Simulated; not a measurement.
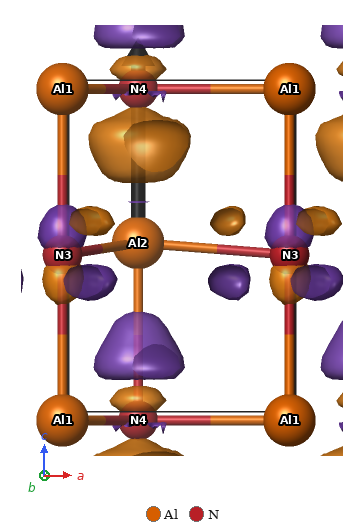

The picture shows: AlN. Al2 was moved by 0.15 Å along [0 0 1] in the axes of the cell drawn (arrow, not to scale). Change of the density less the rigid motion of the neutral atom's own density: orange surfaces at +0.01 and purple ones at −0.01 e/Å³, in the cell of the calculation (origin moved) seen along the b axis.

Space group P6_3/mmc. This isn't the usual form at ambient conditions. The cell comes from a database of computed structures, not from a measurement.

The calculation used an electronic-structure code, DFT PBE, scalar-relativistic, plane waves, PAW.

The plotted fields are those of the smooth pseudo-waves, so they aren't physical inside the PAW spheres.

Question: Describe the electronic response.

Answer: About 0.07 e is rearranged in the cell. Outside the cores the largest gain, 0.05 e/Å³, lies 0.7 Å from a nitrogen nucleus and 1.2 Å from an aluminium one, and the largest loss, 0.03 e/Å³, lies 0.9 Å from a nitrogen nucleus and 1.4 Å from an aluminium one.

Question: What restoring force does the calculation give for this move?

Answer: The force on it changes by 1.40 eV/Å along the move, against it: a stiffness of about 9.3 eV/Å² for this sublattice shift.

Timing: of two timed runs behind this (inputs of 4 atoms), the shorter took 20 s of wall time and the longer 31 s, on 2 threads of Intel Xeon Platinum 8488C (Sapphire Rapids). Launch command: `dft run input.yaml --threads 2 --pin off --max-ram 4096MiB --backend cpu --events-out ev --progress --plain --runs-dir out`. The hosts were shared, so the times are rough. The program was a development build.
